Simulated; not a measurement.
Zr₈CN₆: nudged elastic band (part 2 of 2)

The same run, continued: Zr₈CN₆ (defect cell, 15 atoms in the cell); DFT PBE, scalar-relativistic, plane waves, PAW, no spin polarisation; cutoff 420 eV, 4×4×4 k-mesh, Gaussian smearing of 0.1 eV. The structure derives from a Materials Project entry. It belongs to a series of runs on one base structure; here: climbing-image band for the jump of C by 3.25 A.

Geometry of the input (Å; fractional positions):
```
0.0000  4.5946  -4.5946
4.5946  4.5946  0.0000
4.5946  0.0000  -4.5946
Zr 0.2448  0.7440  0.2552
Zr 0.2448  0.2560  0.2552
Zr 0.7563  0.7437  0.2563
Zr 0.7477  0.2523  0.2477
Zr 0.2523  0.7477  0.7523
Zr 0.2437  0.2563  0.7437
Zr 0.7552  0.7440  0.7448
Zr 0.7552  0.2560  0.7448
C  0.5000  0.5000  0.0000
N  1.0000  0.5000  0.0000
N  1.0000  -0.0000  0.0000
N  0.5000  0.5000  0.5000
N  0.5000  -0.0000  0.5000
N  1.0000  0.5000  0.5000
N  1.0000  -0.0000  0.5000
```

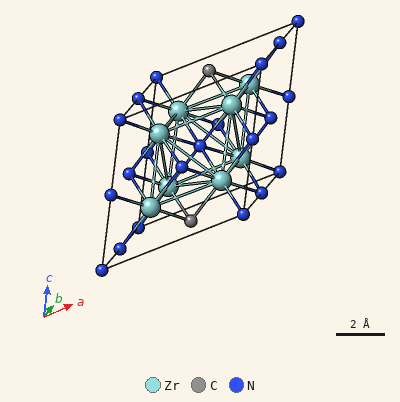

Fig. 1: The input geometry (ball-and-stick view of the cell of the calculation, seen slightly off an axis). An atom can appear more than once, as a periodic image.

Output, continued
```
  k-point 0: bands = ["-32.6283", "-32.5680", "-32.5579", "-32.5157", "-32.2471", "-32.2076", "-31.7736", "-31.5426", "-11.3526", "-11.3053", "-11.2659", "-11.1429", "-11.1158", "-11.0328", "-10.9880", "-10.6057", "-10.5872", "-10.5454", "-10.5194", "-10.4071", "-10.3839", "-10.3824", "-10.3437", "-10.2984", "-10.2706", "-10.1852", "-10.0896", "-9.8823", "-9.8198", "-9.7295", "-9.6801", "-9.4189", "0.9819", "1.3973", "1.5641", "1.7135", "2.9539", "2.9832", "6.8335", "9.4408", "9.5838", "9.9969", "10.4627", "11.4111", "11.4397", "11.4415", "11.5338", "11.5601", "11.5895", "11.7178", "11.9800", "12.4467", "12.9130", "13.1194", "13.3127", "13.4423", "13.8873", "13.9049", "14.0154", "14.0590", "14.2687", "15.2898", "15.9379", "16.7009", "16.9152", "16.9751", "17.1949", "17.9087", "18.2627", "18.3654", "18.5724", "19.0270", "19.0573", "19.1966", "19.7506", "19.9439", "19.9807", "20.0436", "20.3112", "20.3842"]
  k-point 1: bands = ["-32.6178", "-32.5750", "-32.5518", "-32.5220", "-32.2450", "-32.2126", "-31.7744", "-31.5429", "-11.2869", "-11.2162", "-11.1686", "-11.1043", "-11.0649", "-10.9401", "-10.9387", "-10.6619", "-10.6304", "-10.5900", "-10.4973", "-10.4876", "-10.4091", "-10.4047", "-10.3897", "-10.3062", "-10.3028", "-10.2518", "-10.1523", "-9.8966", "-9.8645", "-9.7466", "-9.6837", "-9.4530", "1.2315", "1.5972", "1.6324", "1.7360", "2.6635", "2.7207", "7.0369", "9.8962", "9.9312", "10.2096", "10.7499", "11.4103", "11.4983", "11.5731", "11.6065", "11.6125", "11.7132", "11.7199", "11.8963", "12.2844", "12.5234", "12.6628", "12.8403", "13.4109", "13.4681", "13.5226", "14.0048", "14.0914", "14.4984", "15.2003", "15.8517", "16.1537", "16.8789", "17.1053", "17.3463", "17.5586", "18.0009", "18.2507", "18.4116", "18.5273", "18.6415", "19.4162", "19.6006", "19.8347", "20.0293", "20.0732", "20.2049", "20.2790"]
  k-point 2: bands = ["-32.5957", "-32.5937", "-32.5370", "-32.5369", "-32.2421", "-32.2186", "-31.7752", "-31.5433", "-11.1529", "-11.1522", "-11.1024", "-10.9979", "-10.9858", "-10.8558", "-10.7815", "-10.7536", "-10.6817", "-10.6754", "-10.6587", "-10.5160", "-10.4470", "-10.4401", "-10.3771", "-10.3742", "-10.3575", "-10.2709", "-10.2054", "-9.9108", "-9.9106", "-9.7647", "-9.6875", "-9.4833", "1.5279", "1.7586", "1.9459", "2.0074", "2.1460", "2.1883", "7.2664", "10.5456", "10.6056", "10.7660", "10.7901", "11.2488", "11.2887", "11.6315", "11.6358", "11.6521", "11.7060", "11.9160", "12.0184", "12.1919", "12.2710", "12.3526", "12.4929", "12.5296", "12.5403", "13.4391", "13.6555", "14.5344", "15.1610", "15.2405", "15.7827", "16.5263", "16.6457", "16.9602", "17.1067", "17.2957", "17.4662", "17.5140", "18.0019", "18.3912", "18.7716", "18.8050", "18.8558", "19.9631", "20.0423", "20.2434", "20.4280", "20.4428"]
  k-point 35: bands = ["-32.5955", "-32.5918", "-32.5382", "-32.5380", "-32.2519", "-32.2070", "-31.7766", "-31.5434", "-11.1306", "-11.1278", "-11.0652", "-11.0430", "-11.0224", "-10.9502", "-10.8239", "-10.7605", "-10.6623", "-10.6372", "-10.5455", "-10.4734", "-10.4591", "-10.4494", "-10.4359", "-10.4189", "-10.3119", "-10.2039", "-10.1112", "-10.0766", "-9.8585", "-9.7991", "-9.7469", "-9.4252", "1.5981", "1.6811", "1.9558", "2.0652", "2.0753", "2.2269", "6.8165", "10.3157", "10.5047", "10.8349", "10.9792", "11.1748", "11.4336", "11.5746", "11.7414", "11.8321", "11.9693", "12.0093", "12.0873", "12.2259", "12.3057", "12.3073", "12.3195", "12.5961", "12.6728", "13.3636", "13.8547", "15.0658", "15.7620", "15.8987", "16.0155", "16.1236", "16.4061", "16.4324", "17.0827", "17.4226", "17.4375", "17.8780", "18.0845", "18.0977", "18.4402", "18.5552", "18.7919", "18.8082", "19.6558", "20.2646", "20.5886", "20.6049"]
this run last wrote the band of iteration 5 to [file]
--- NEB band (7 images, 5 band iterations, 217 SCF iterations) ---
  forward barrier  = 5.056295 eV
  backward barrier = 5.056295 eV
  lagrangian_above_aufbau_ev (what the smearing adds, to first order; not taken off the barriers): saddle image -0.019238 eV, end points -0.023786 and -0.023786 eV
  climbing image's point = of an order that was not read
  energies are F+E_penalty+E_count in eV, relative to image 0
  image     s (Å)  Δ vs image 0  max|band force component| (eV/Å)
      0    0.0000      0.000000                                 —
      1    0.5640      1.378438                          1.755e-2
      2    1.1281      3.860262                          2.118e-2
  *   3    1.6924      5.056295                          4.119e-2
      4    2.2566      3.860262                          2.118e-2
      5    2.8207      1.378438                          1.755e-2
      6    3.3847      0.000000                                 —
  climbing-image geometry (image 3):
  cell:  # Å, volume = 193.9870 Å³
    - [0.0, 4.5945978683, -4.5945978683]
    - [4.5945978683, 4.5945978683, 0.0]
    - [4.5945978683, 0.0, -4.5945978683]
  atoms:
    - { symbol: Zr, position: [0.2416009751806957, 0.7499999961576723, 0.2583990240084828] }
    - { symbol: Zr, position: [0.2005153325466633, 0.2500000025381873, 0.2994846689665962] }
    - { symbol: Zr, position: [0.7402841261936584, 0.773047668232091, 0.24028413451994646] }
    - { symbol: Zr, position: [0.7402841236615562, 0.24638407293588993, 0.24028413414627234] }
    - { symbol: Zr, position: [0.2597158663370279, 0.726952328071945, 0.7597158788362836] }
    - { symbol: Zr, position: [0.25971586621245296, 0.2536159292699094, 0.7597158757690823] }
    - { symbol: Zr, position: [0.7583990169691749, 0.7499999971569724, 0.741600982636386] }
    - { symbol: Zr, position: [0.7994846904734327, 0.25000000163297653, 0.7005153107513091] }
    - { symbol: C, position: [0.5000000065965143, 0.2500000048857457, -1.495864751510645e-8] }
    - { symbol: N, position: [0.9837417482073727, 0.5059286699255907, 0.004400912511530464] }
    - { symbol: N, position: [1.016258245548443, -0.005928670200718689, -0.004400905580740577] }
    - { symbol: N, position: [0.5044009075940667, 0.5059286702147938, 0.4837417514852335] }
    - { symbol: N, position: [0.4955990883573942, -0.005928669486921945, 0.5162582506340421] }
    - { symbol: N, position: [1.0000000036063894, 0.5223992819854081, 0.49999999791505023] }
    - { symbol: N, position: [1.0000000025151579, -0.02239928331954122, 0.4999999983591724] }
```

The last band as extended XYZ (Å, eV, eV/Å)
```
15
Lattice="0.0000 4.5946 -4.5946 4.5946 4.5946 0.0000 4.5946 0.0000 -4.5946" Properties=species:S:1:pos:R:3:forces:R:3 image=0 energy=-36048.80189
Zr    4.5909    4.5430   -2.2973   -0.0009  -0.0005   0.0000
Zr    2.3489    2.3010   -2.2973    0.0005   0.0009   0.0000
Zr    4.5946    6.8919   -4.6528    0.0000   0.0000   0.0012
Zr    2.2973    4.5946   -4.5738    0.0000   0.0000   0.0002
Zr    6.8919    4.5946   -4.6154    0.0000   0.0000  -0.0002
Zr    4.5946    2.2973   -4.5364    0.0000   0.0000  -0.0012
Zr    6.8403    6.8882   -6.8919   -0.0005  -0.0009   0.0000
Zr    4.5983    4.6462   -6.8919    0.0009   0.0005   0.0000
C     2.2973    4.5946   -2.2973    0.0000   0.0000   0.0000
N     2.2973    6.8919   -4.5946    0.0000   0.0000   0.0000
N     0.0000    4.5946   -4.5946    0.0000   0.0000   0.0000
N     4.5946    4.5946   -4.5946    0.0000   0.0000   0.0000
N     2.2973    2.2973   -4.5946    0.0000   0.0000   0.0000
N     4.5946    6.8919   -6.8919    0.0000   0.0000   0.0000
N     2.2973    4.5946   -6.8919    0.0000   0.0000   0.0000
15
Lattice="0.0000 4.5946 -4.5946 4.5946 4.5946 0.0000 4.5946 0.0000 -4.5946" Properties=species:S:1:pos:R:3:forces:R:3 image=1 energy=-36047.42345
Zr    4.6032    4.5487   -2.2973   -0.3725  -0.2289   0.0000
Zr    2.4252    2.1842   -2.2973   -0.7151   0.4036   0.0000
Zr    4.6176    6.9149   -4.6175   -0.3399  -0.3399  -0.4187
Zr    2.2701    4.5674   -4.5274   -0.0328  -0.0328  -0.1697
Zr    6.8647    4.5674   -4.6618   -0.0328  -0.0328   0.1697
Zr    4.6176    2.3203   -4.5717   -0.3399  -0.3399   0.4187
Zr    6.8460    6.9005   -6.8919   -0.2289  -0.3725   0.0000
Zr    4.4815    4.7225   -6.8919    0.4036  -0.7151   0.0000
C     1.9358    4.2331   -2.2973    2.7147   2.7147   0.0000
N     2.3284    6.8746   -4.5671   -0.2716  -0.0572  -0.1451
N    -0.0173    4.6257   -4.6221   -0.0572  -0.2716   0.1451
N     4.5773    4.6257   -4.5671   -0.0572  -0.2716  -0.1451
N     2.3284    2.2800   -4.6221   -0.2716  -0.0572   0.1451
N     4.6502    6.9475   -6.8919   -0.4409  -0.4409   0.0000
N     2.2235    4.5208   -6.8919    0.0421   0.0421   0.0000
15
Lattice="0.0000 4.5946 -4.5946 4.5946 4.5946 0.0000 4.5946 0.0000 -4.5946" Properties=species:S:1:pos:R:3:forces:R:3 image=2 energy=-36044.94163
Zr    4.6283    4.5525   -2.2973   -0.1923  -0.2223   0.0000
Zr    2.4939    2.1029   -2.2973   -0.3782   0.0575   0.0000
Zr    4.6383    6.9356   -4.5633   -0.2993  -0.2993  -0.4114
Zr    2.2485    4.5458   -4.5036   -0.0921  -0.0921   0.0148
Zr    6.8431    4.5458   -4.6856   -0.0921  -0.0921  -0.0148
Zr    4.6383    2.3410   -4.6259   -0.2993  -0.2993   0.4114
Zr    6.8498    6.9256   -6.8919   -0.2223  -0.1923   0.0000
Zr    4.4002    4.7912   -6.8919    0.0575  -0.3782   0.0000
C     1.5509    3.8482   -2.2973    2.6034   2.6034   0.0000
N     2.3390    6.8568   -4.5498   -0.2140  -0.0893  -0.0863
N    -0.0351    4.6363   -4.6394   -0.0893  -0.2140   0.0863
N     4.5595    4.6363   -4.5498   -0.0893  -0.2140  -0.0863
N     2.3390    2.2622   -4.6394   -0.2140  -0.0893   0.0863
N     4.6829    6.9802   -6.8919   -0.2850  -0.2850   0.0000
N     2.1929    4.4902   -6.8919   -0.1937  -0.1937   0.0000
15
Lattice="0.0000 4.5946 -4.5946 4.5946 4.5946 0.0000 4.5946 0.0000 -4.5946" Properties=species:S:1:pos:R:3:forces:R:3 image=3 energy=-36043.74560
Zr    4.6332    4.5560   -2.2973    0.0412  -0.0412   0.0000
Zr    2.5247    2.0699   -2.2973   -0.0088   0.0088   0.0000
Zr    4.6559    6.9532   -4.5053   -0.0054  -0.0054   0.0058
Zr    2.2360    4.5333   -4.5053    0.0054   0.0054   0.0058
Zr    6.8306    4.5333   -4.6839    0.0054   0.0054  -0.0058
Zr    4.6559    2.3586   -4.6839   -0.0054  -0.0054  -0.0058
Zr    6.8533    6.9305   -6.8919   -0.0412   0.0412   0.0000
Zr    4.3672    4.8220   -6.8919    0.0088  -0.0088   0.0000
C     1.1486    3.4459   -2.2973    0.0000   0.0000   0.0000
N     2.3448    6.8444   -4.5401   -0.0014   0.0014  -0.0157
N    -0.0475    4.6421   -4.6491    0.0014  -0.0014   0.0157
N     4.5471    4.6421   -4.5401    0.0014  -0.0014  -0.0157
N     2.3448    2.2498   -4.6491   -0.0014   0.0014   0.0157
N     4.6975    6.9948   -6.8919    0.0102   0.0102   0.0000
N     2.1944    4.4917   -6.8919   -0.0102  -0.0102   0.0000
15
Lattice="0.0000 4.5946 -4.5946 4.5946 4.5946 0.0000 4.5946 0.0000 -4.5946" Properties=species:S:1:pos:R:3:forces:R:3 image=4 energy=-36044.94163
Zr    4.6367    4.5609   -2.2973    0.2223   0.1923   0.0000
Zr    2.4917    2.1007   -2.2973   -0.0575   0.3782   0.0000
Zr    4.6434    6.9407   -4.5036    0.0921   0.0921   0.0147
Zr    2.2536    4.5509   -4.5633    0.2993   0.2993  -0.4114
Zr    6.8482    4.5509   -4.6259    0.2993   0.2993   0.4114
Zr    4.6434    2.3461   -4.6856    0.0921   0.0921  -0.0147
Zr    6.8582    6.9340   -6.8919    0.1923   0.2223   0.0000
Zr    4.3980    4.7890   -6.8919    0.3782  -0.0575   0.0000
C     0.7464    3.0437   -2.2973   -2.6034  -2.6034   0.0000
N     2.3324    6.8502   -4.5498    0.0893   0.2140  -0.0863
N    -0.0417    4.6297   -4.6394    0.2140   0.0893   0.0863
N     4.5529    4.6297   -4.5498    0.2140   0.0893  -0.0863
N     2.3324    2.2556   -4.6394    0.0893   0.2140   0.0863
N     4.6990    6.9963   -6.8919    0.1937   0.1937   0.0000
N     2.2090    4.5063   -6.8919    0.2850   0.2850   0.0000
15
Lattice="0.0000 4.5946 -4.5946 4.5946 4.5946 0.0000 4.5946 0.0000 -4.5946" Properties=species:S:1:pos:R:3:forces:R:3 image=5 energy=-36047.42345
Zr    4.6405    4.5860   -2.2973    0.2289   0.3725   0.0000
Zr    2.4104    2.1694   -2.2973   -0.4036   0.7151   0.0000
Zr    4.6218    6.9191   -4.5274    0.0328   0.0328  -0.1697
Zr    2.2743    4.5716   -4.6175    0.3399   0.3399  -0.4187
Zr    6.8689    4.5716   -4.5717    0.3399   0.3399   0.4187
Zr    4.6218    2.3245   -4.6618    0.0328   0.0328   0.1697
Zr    6.8833    6.9378   -6.8919    0.3725   0.2289   0.0000
Zr    4.4667    4.7077   -6.8919    0.7151  -0.4036   0.0000
C     0.3615    2.6588   -2.2973   -2.7147  -2.7147   0.0000
N     2.3146    6.8608   -4.5671    0.0572   0.2716  -0.1451
N    -0.0311    4.6119   -4.6221    0.2716   0.0572   0.1451
N     4.5635    4.6119   -4.5671    0.2716   0.0572  -0.1451
N     2.3146    2.2662   -4.6221    0.0572   0.2716   0.1451
N     4.6684    6.9657   -6.8919   -0.0421  -0.0421   0.0000
N     2.2417    4.5390   -6.8919    0.4409   0.4409   0.0000
15
Lattice="0.0000 4.5946 -4.5946 4.5946 4.5946 0.0000 4.5946 0.0000 -4.5946" Properties=species:S:1:pos:R:3:forces:R:3 image=6 energy=-36048.80189
Zr    4.6462    4.5983   -2.2973    0.0005   0.0009   0.0000
Zr    2.2936    2.2457   -2.2973   -0.0009  -0.0005   0.0000
Zr    4.5946    6.8919   -4.5738    0.0000   0.0000   0.0002
Zr    2.2973    4.5946   -4.6528    0.0000   0.0000   0.0012
Zr    6.8919    4.5946   -4.5364    0.0000   0.0000  -0.0012
Zr    4.5946    2.2973   -4.6154    0.0000   0.0000  -0.0002
Zr    6.8956    6.9435   -6.8919    0.0009   0.0005   0.0000
Zr    4.5430    4.5909   -6.8919   -0.0005  -0.0009   0.0000
C     0.0000    2.2973   -2.2973    0.0000   0.0000   0.0000
N     2.2973    6.8919   -4.5946    0.0000   0.0000   0.0000
N     0.0000    4.5946   -4.5946    0.0000   0.0000   0.0000
N     4.5946    4.5946   -4.5946    0.0000   0.0000   0.0000
N     2.2973    2.2973   -4.5946    0.0000   0.0000   0.0000
N     4.5946    6.8919   -6.8919    0.0000   0.0000   0.0000
N     2.2973    4.5946   -6.8919    0.0000   0.0000   0.0000
```

Key numbers

```tsv
quantity	value
outcome	converged
barrier, forward	5.056 eV
barrier, backward	5.056 eV
electrons treated	130
wall time	3.9 min (CPU time 10 min)
peak memory	2.6 GiB
```

The order of the saddle point was not checked.

Hardware used: 4 threads of AMD EPYC 7R13 (Zen 3). The host was shared with other jobs. The program was a development build.
